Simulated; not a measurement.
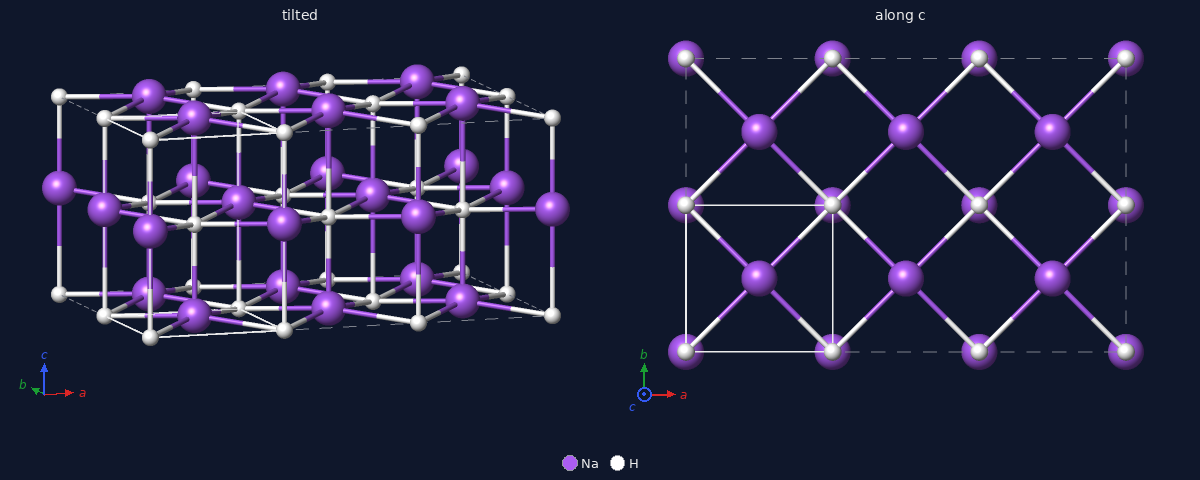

View slightly off an axis and along the c axis, drawn as a ball-and-stick model. The solid frame is a single conventional unit cell within a 3×2×1 block.

Chemical formula NaH. The lattice is body-centred tetragonal and the space group I4mm (No. 107). In the cell are 2 Na, 2 H, which makes 2 formula units. Counting atoms within bonding range gives coordination numbers of Na 6 and H 6.

The structure was taken from a structure as deposited in the Crystallography Open Database. The cell was then strained or its atoms displaced on purpose. It went into a calculation with the program.

The LDA single point behind this (2 atoms in its input) needed 1.3 s (wall time) on one thread (processor not recorded). The program was a development build.
